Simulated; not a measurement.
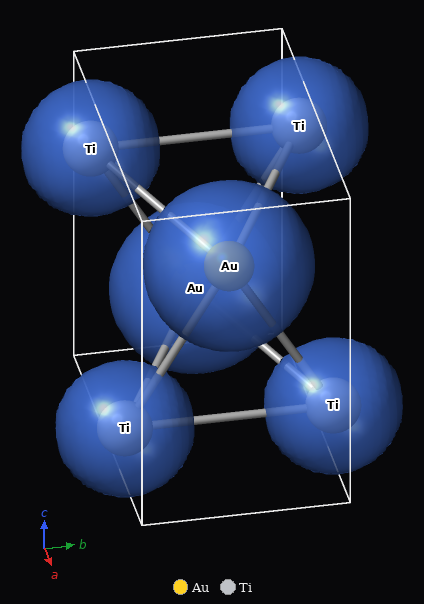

Figure. TiAu. Isosurface of the valence electron density at 0.4 e/Å³ (blue), seen at an oblique angle. Sticks mark near contacts.

Space group Pmma; a structure from a database of computed crystals, not necessarily the ambient phase; not relaxed (largest force 0.4 eV/Å); computed pressure about −8 GPa in this cell.

These are results of Kohn-Sham DFT of a periodic cell, r2SCAN, built-in PAW, not measurements.

Core electrons are frozen (PAW), and the valence fields are smoothed inside the atomic spheres.

Question: What does this surface tell about the bonding?

Answer: At this value the density breaks into separate islands; it holds about 85 % of the electrons treated as valence (semicore included). It bridges none of the near contacts. It is pinched off along the sampled Ti–Au (2.87 Å), Au–Au (2.93 Å), Ti–Ti (2.95 Å) and Ti–Au (2.94 Å) contacts. On the grid the lowest density along these lines, outside the cores, is 0.22 e/Å³ (Ti–Au, 2.87 Å), 0.29 e/Å³ (Au–Au, 2.93 Å), 0.16 e/Å³ (Ti–Ti, 2.95 Å) and 0.21 e/Å³ (Ti–Au, 2.94 Å).

Question: Does the calculation give a band gap?

Answer: It has no gap at the Fermi level in this calculation.

Timing: the r2SCAN single point behind this (4 atoms in its input) took 13 s (wall time) on 2 threads of AMD EPYC 7R43 (Zen 3), with a peak memory of 0.69 GiB. Launch command: `dft run input.yaml --threads 2 --pin off --max-ram 5632MiB --backend cpu --events-out ev --progress --plain --runs-dir out`. The host was shared with other jobs. The program was a development build.
